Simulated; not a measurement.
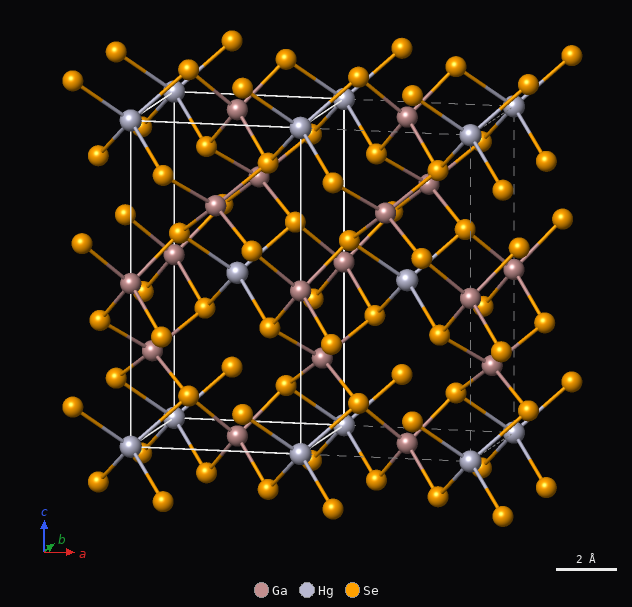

View slightly off an axis, drawn as a ball-and-stick model. The picture spans 2×1×1 cells, one conventional unit cell being drawn with solid lines. Some neighbours outside the box are added.

A stick is drawn for Ga–Se up to 3.10 Å, Hg–Se up to 3.28 Å (cut-off distances).

The composition is Ga2HgSe4.

What does the coordination shell of Hg look like?

Answer. Each Hg has four Se in a tetrahedral arrangement at about 2.7 Å.

What is Ga bonded to?

Answer. Each Ga has four Se in a distorted tetrahedral arrangement at about 2.5 Å.

How do the bonded atoms link up through the crystal?

Answer. The bonds build a three-dimensional framework.

The model was built from a structure as deposited in the Crystallography Open Database. The geometry comes from a coarse first relaxation with DFT PBE, scalar-relativistic, plane waves, PAW.

Timing: a run of the PBE cell relaxation behind this (7 atoms in its input) took 55 s (wall time) on 2 threads of Intel Xeon 6975P-C (Granite Rapids), with a peak memory of 0.77 GiB. The host was shared with other jobs. The program was a development build.
